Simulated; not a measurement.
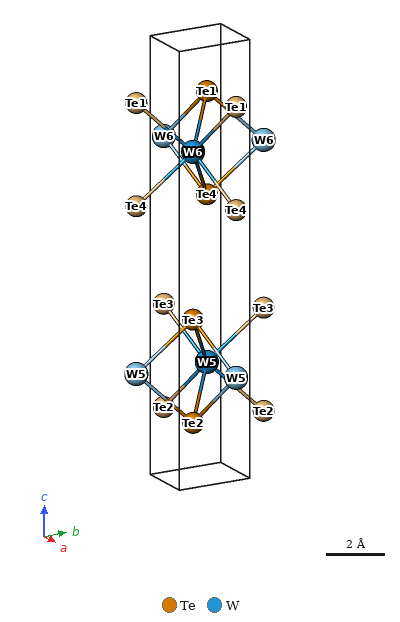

*The structure (ball-and-stick view of the cell of the calculation, seen slightly off an axis; neighbours outside the cell are drawn fainter; atoms are numbered from 1 in the order of the input).*

## Run report: WTe$_{2}$, single-point calculation

- system: WTe$_{2}$ (P6₃/mmc, 6 atoms in the cell)
- method: DFT, PBE, plane waves, PAW, no spin polarisation

The structure derives from a Materials Project entry. Figures and captions count atoms from 1; the log counts them from 0 in places.

### The input
```yaml
crystal:
  lattice:
    - [3.5594658645, 0.0, 0.0]
    - [-1.7797329322, 3.0825878625, 0.0]
    - [0.0, 0.0, 15.4198823388]
  atoms:
    - { symbol: Te, position: [0.3333333333, 0.6666666667, 0.8676425204] }
    - { symbol: Te, position: [0.6666666667, 0.3333333333, 0.1323574796] }
    - { symbol: Te, position: [0.6666666667, 0.3333333333, 0.3676425204] }
    - { symbol: Te, position: [0.3333333333, 0.6666666667, 0.6323574796] }
    - { symbol: W, position: [0.3333333333, 0.6666666667, 0.25] }
    - { symbol: W, position: [0.6666666667, 0.3333333333, 0.75] }
basis:
  ecutwfc: 420
  ecutrho_ratio: 6
  precision: f64
kpoints:
  mp_grid: { grid: [12, 12, 2] }
hamiltonian:
  xc: pbe
scf:
  occupations: { method: gaussian, width: 0.02 }
  eigensolver: { kind: davidson }
output:
  forces: true
  eigenvalues: true
  stress: true
```

Run as:
```bash
dft run input.yaml --threads 1 --pin off --max-ram 2560MiB --backend cpu --events-out ev --progress --plain --runs-dir out
```

### Output
```
Engine: dft, aarch64-unknown-linux-gnu
Pseudopotentials: kind: paw
Pseudopotential: Te, paw, valence charge 16, recommended cutoff 420 eV (normal), Te.paw
Pseudopotential: W, paw, valence charge 14, recommended cutoff 420 eV (normal), W.paw
Functional definition: PBE
  parameter kappa = 0.804
  parameter beta = 0.06672455060314922
  exchange = pbe_x(kappa = kappa, mu = beta*pi^2/3)
  correlation = pbe_c(beta = beta)
Crystal: 6 atoms, lattice volume = 169.193 Å³
Basis set: ecut = 420 eV, 3273 PW (Γ), exchange–correlation on 60×60×256 points (8 copies of the dense FFT grid, shifted against one another)
Bands: 56, of which v1, the nominal top of the filled ones, is band 46 counted from 1 (45 counted from 0)
Symmetry: 24 space group operations
Space group: P63/mmc (ITA 194), of the structure as read, at distance tolerance 5.5e-5 Å
k-points: 38 of 288
Non-local potential: Te, projectors of the file, l = 0: 2, l = 1: 2, l = 2: 2, l = 3: 2
Non-local potential: W, projectors of the file, l = 0: 3, l = 1: 2, l = 2: 2, l = 3: 1
PAW form: soft (Blöchl's): semilocal exchange-correlation on the pseudo side does not see the compensation charge
PAW one-centre angular grid: Te, 590 points (default); XC on 64 Gauss nodes
PAW one-centre angular grid: W, 590 points (default); XC on 64 Gauss nodes
Initial density: superposition of atomic densities (neutral atoms: chi_scale 0, normalization atom), corrected by the library's trained network
Initial wavefunctions: pseudopotential atomic-orbital guess
Functional: x = pbe(κ = 0.804, μ = 0.2195149727645171), c = pbe(β = 0.06672455060314922)
SCF iter   1: F=—  HF=-48689.880797 eV  |F-HF|=—  |Δ(HF+E_count)|=         —  Δρ=4.15e-3  dr2=2.30e-2  ethr=1.77e-3  ⟨swp⟩=6.4  Hψ=8442  notcnv=0
preconditioner: auto → Resta (q_TF=auto, 2.465 Å⁻¹)  ε∞=6.2  [insulator: Δε(μ)=1.015 eV  Ē_g=7.546 eV  σ=0.020 eV  W_gap=1.00  n_scr=54 (ndim 8)  ℏωp=17.1 eV  f_vac=0.118  D(μ)=0.00/eV (n_scr^D=0)  ε∞_Penn≈6.2]
SCF iter   2: F=—  HF=-48689.888008 eV  |F-HF|=—  |Δ(HF+E_count)|=   7.21e-3  Δρ=2.38e-3  dr2=5.62e-3  ethr=2.50e-5  ⟨swp⟩=4.2  Hψ=5065  notcnv=0  defer=8
SCF iter   3: F=—  HF=-48689.891334 eV  |F-HF|=—  |Δ(HF+E_count)|=   3.33e-3  Δρ=8.32e-4  dr2=2.62e-3  ethr=6.11e-6  ⟨swp⟩=3.6  Hψ=4639  notcnv=0
automatic band count: iteration 3 solves 53 bands in place of 56: the levels show a gap, and the empty bands left out lie too high to hold charge; the band table lists the bands solved (type scf.n_extra_bands for more)
iter 4 solved again at ethr=7.85e-8 eV; its pass at ethr=2.85e-6 eV (dr2=7.23e-5 eV) is discarded
SCF iter   4: F=—  HF=-48689.891369 eV  |F-HF|=—  |Δ(HF+E_count)|=   3.50e-5  Δρ=1.72e-4  dr2=6.99e-5  ethr=7.85e-8  ⟨swp⟩=4.5  Hψ=8654  notcnv=0
SCF iter   5: F=—  HF=-48689.891404 eV  |F-HF|=—  |Δ(HF+E_count)|=   3.48e-5  Δρ=4.65e-5  dr2=6.35e-6  ethr=7.60e-8  ⟨swp⟩=3.0  Hψ=4358  notcnv=0
SCF iter   6: F=—  HF=-48689.891409 eV  |F-HF|=—  |Δ(HF+E_count)|=   5.03e-6  Δρ=1.81e-5  dr2=6.50e-7  ethr=6.90e-9  ⟨swp⟩=3.6  Hψ=5184  notcnv=0
SCF iter   7: F=-48689.891410 eV  HF=-48689.891410 eV  |F-HF|=3.94e-8  |Δ(HF+E_count)|=   1.25e-6  Δρ=4.92e-6  dr2=5.78e-8  ethr=7.06e-10  ⟨swp⟩=3.7  Hψ=4494  notcnv=0
SCF 1 converged in 7 iterations: F = -48689.891410 eV  dr2 = 5.78e-8
  Residual-converged pass: ⟨swp⟩=4.0  Hψ=5409  notcnv=0  max |occ|·‖R‖ = 6.6e-6 eV (tolerance 6.7e-6 eV)  dr2=6.30e-8  dr2_onsite=9.75e-9  max |Δocc| = 9.6e-283
  greatest PAW one-centre occupation: 0.999 electrons in one spin orbital (limit 2), on the W atom at site 5 (counted from 0), in its partial waves of l = 0
```

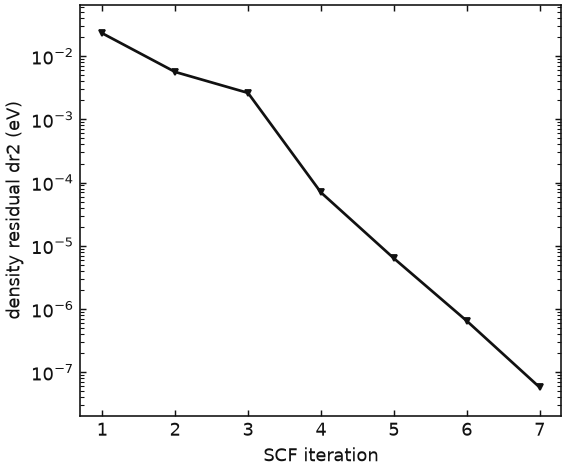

*Convergence of the self-consistent field: density residual dr2 against the SCF iteration.*

The residual falls at every step.

```
SCF converged after 7 iterations
Free energy (F): -48689.891410 eV
Harris-Foulkes:  -48689.891410 eV  (|F-HF|=3.94e-8)
Internal energy: -48689.891410 eV  (E = F + TS)
E sigma→0 (E₀):  -48689.891410 eV
Fermi energy:    11.402239 eV
--- Per-component energies (eV) ---
  E_band       = -1382.920427
  E_kinetic    = 1623.355506
  E_local      = -8932.321030  (includes V_loc(G=0)·N_el)
  E_nonlocal   = -1236.708263
  E_hartree    = 4914.959872
  E_xc         = -1030.359047
  E_vxc        = -893.453655  (∫ρ·V_xc dr)
  E_paw        = -35776.843932  (= ΣΔE_a)
  E_vpaw       = -1773.702906  (= ΣTr[D̂ρ^β])
  E_aug_tail   = 0.000090  (compensation charges beyond the density's cutoff)
  E_ewald      = -8251.974606
  E_smearing   = -0.000000  (= −TS)
  E_closure    = 0.000000  (closes the sum)
  Σ components = -48689.891410   (vs F -48689.891410, Δ=0.00e0)
--- Forces (eV/Å), atoms counted from 1 ---
  atom   1  Te     0.00000000    -0.00000000     0.00009904
  atom   2  Te    -0.00000000     0.00000000    -0.00009904
  atom   3  Te    -0.00000000     0.00000000     0.00009904
  atom   4  Te     0.00000000    -0.00000000    -0.00009904
  atom   5  W      0.00000000    -0.00000000     0.00000000
  atom   6  W     -0.00000000     0.00000000     0.00000000
  max |Σ_I F_I| component: 1.62e-17 eV/Å
--- Stress (GPa, compression-positive) ---
       -0.002743       0.000000       0.000000
        0.000000      -0.002743       0.000000
        0.000000       0.000000       0.000872
  P = ⅓ Tr σ = -0.0015 GPa (-0.015 kbar)
--- Band table (eV; the first three rows and the last of 38) ---
  k-point 0: bands = ["-63.0447", "-63.0447", "-27.2908", "-27.2908", "-27.2778", "-27.2778", "-27.2778", "-27.2778", "-25.7725", "-25.7725", "-25.7725", "-25.7725", "-25.7620", "-25.7620", "-25.7620", "-25.7620", "-25.7127", "-25.7127", "-25.7126", "-25.7126", "-25.7023", "-25.7020", "-25.7011", "-25.7011", "-25.7010", "-25.7010", "-25.6936", "-25.6933", "-2.1705", "-2.0964", "-1.0479", "-0.9098", "5.0152", "5.5410", "8.2225", "9.0288", "9.0288", "9.0328", "9.0328", "9.6539", "9.9295", "9.9295", "9.9395", "9.9395", "10.0604", "10.6833", "13.8558", "13.8558", "13.8876", "13.8876", "14.1002", "14.1002", "14.1715"]
  k-point 1: bands = ["-63.0447", "-63.0447", "-27.2907", "-27.2907", "-27.2778", "-27.2778", "-27.2778", "-27.2778", "-25.7725", "-25.7725", "-25.7725", "-25.7725", "-25.7620", "-25.7620", "-25.7620", "-25.7620", "-25.7126", "-25.7126", "-25.7126", "-25.7126", "-25.7022", "-25.7022", "-25.7011", "-25.7011", "-25.7011", "-25.7011", "-25.6934", "-25.6934", "-2.1353", "-2.1353", "-0.9774", "-0.9774", "5.2509", "5.2509", "8.8129", "8.8129", "9.0308", "9.0308", "9.0308", "9.0308", "9.9345", "9.9345", "9.9345", "9.9345", "10.5179", "10.5179", "13.8693", "13.8693", "13.8693", "13.8693", "14.1381", "14.1381", "14.1381"]
  k-point 2: bands = ["-63.0445", "-63.0445", "-27.2919", "-27.2919", "-27.2833", "-27.2833", "-27.2795", "-27.2795", "-25.7713", "-25.7713", "-25.7713", "-25.7713", "-25.7627", "-25.7626", "-25.7613", "-25.7613", "-25.7128", "-25.7127", "-25.7117", "-25.7115", "-25.7037", "-25.7036", "-25.7006", "-25.7005", "-25.6998", "-25.6996", "-25.6929", "-25.6927", "-2.0712", "-1.9972", "-0.9821", "-0.8468", "5.1304", "5.6552", "8.1602", "8.7615", "8.7689", "9.1089", "9.1148", "9.2442", "9.7841", "9.7963", "9.8784", "10.0788", "10.1720", "10.6238", "13.5354", "13.5364", "13.5467", "13.6876", "13.8971", "13.9615", "13.9825"]
  k-point 37: bands = ["-63.0414", "-63.0414", "-27.3442", "-27.3442", "-27.3323", "-27.3323", "-27.3093", "-27.3093", "-25.7626", "-25.7626", "-25.7615", "-25.7615", "-25.7595", "-25.7595", "-25.7492", "-25.7492", "-25.7184", "-25.7184", "-25.7178", "-25.7178", "-25.6913", "-25.6913", "-25.6863", "-25.6863", "-25.6858", "-25.6858", "-25.6826", "-25.6826", "0.2730", "0.2730", "0.5225", "0.5225", "5.8772", "5.8772", "6.1503", "6.1503", "6.8089", "6.8089", "7.5054", "7.5054", "7.8019", "7.8019", "8.9362", "8.9362", "10.8391", "10.8391", "11.9072", "11.9072", "12.8890", "12.8890", "13.6296", "13.6296", "14.7254"]
```

### Summary

```csv
quantity,value
outcome,converged
space group (tolerance 0.01 Å),P6₃/mmc (194)
electrons treated,92
free energy,−48689.8914 eV
Fermi energy,11.402 eV
gap on the k-point mesh,1.01 eV
pressure,0.00 GPa
largest force (length of the vector),under 0.001 eV/Å
hardware,"1 thread of Arm Neoverse V2, 24 GiB of memory available, shared host"
wall time,26 s
peak memory,0.58 GiB
```

Settings chosen away from the usual ones: basis.ecutrho_ratio set to 6; scf.eigensolver.kind set to davidson; basis.precision set to f64. Spin–orbit coupling is left out, which matters for W.
